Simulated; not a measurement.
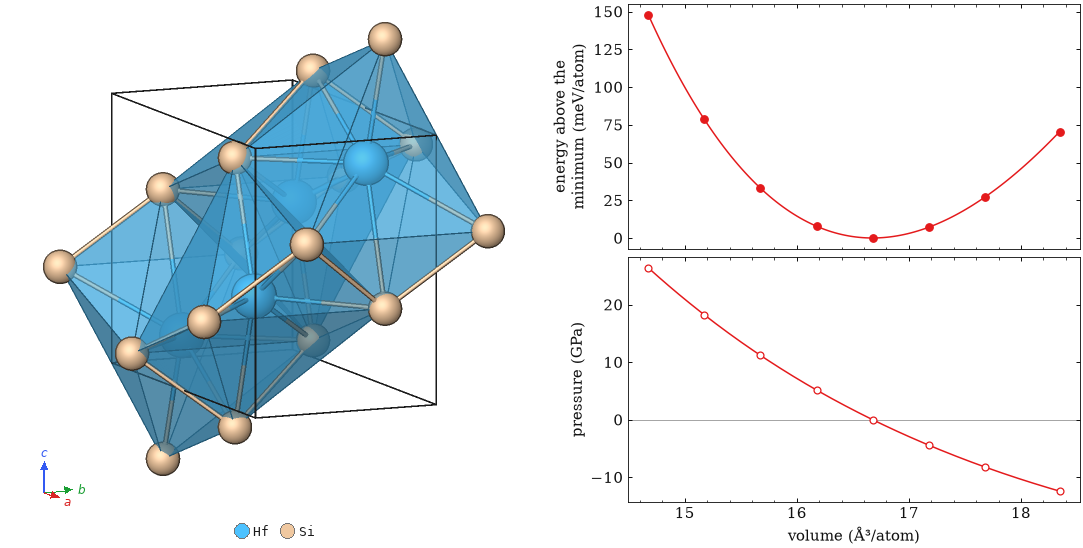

Caption: Energy above the minimum and pressure against volume for HfSi, space group Pnma (No. 62). The conventional cell is drawn beside the plot.

A third-order Birch–Murnaghan fit gives V0 = 16.67 Å³/atom, B0 = 159 GPa and B′ = 4.1. The energy above the minimum is 147.8 meV/atom at volume 14.675 Å³/atom and 70.4 meV/atom at 18.344 Å³/atom; the lowest computed point is at volume 16.677 Å³/atom (0.0 meV/atom), and no other minimum shows. The pressure falls from 26.39 GPa at volume 14.675 Å³/atom to −12.42 GPa at 18.344 Å³/atom, and changes sign near 16.68 Å³/atom. The solid is metallic at every point.

Calculation: third-order Birch-Murnaghan fit to density functional energies at scaled volumes of the given relaxed cell, shape and atoms relaxed at each volume (as far as symmetry leaves them free); energies count from the fitted minimum; plane waves with PAW datasets, Γ-centred k mesh. Level: PBEsol, no spin polarisation.

- wave cutoff: 420 eV
- k mesh: 6×10×8
- occupations: Gaussian
- smearing width: 0.1 eV

Cell as given: a = 6.822 Å, b = 3.760 Å, c = 5.202 Å, α = 90.00°, β = 90.00°, γ = 90.00°; 8 atoms.

Wall-clock times with 8 atoms in the input, where recorded: PBEsol fixed-volume relaxation (7 runs), 65 s to 1.7 min each on 2 threads of virtual AMD Turin (Zen 5); PBEsol cell relaxation, 5.6 min on 2 threads of Arm Neoverse N1. This isn't a like-for-like benchmark. The hosts were shared with other jobs. The program was a development build.
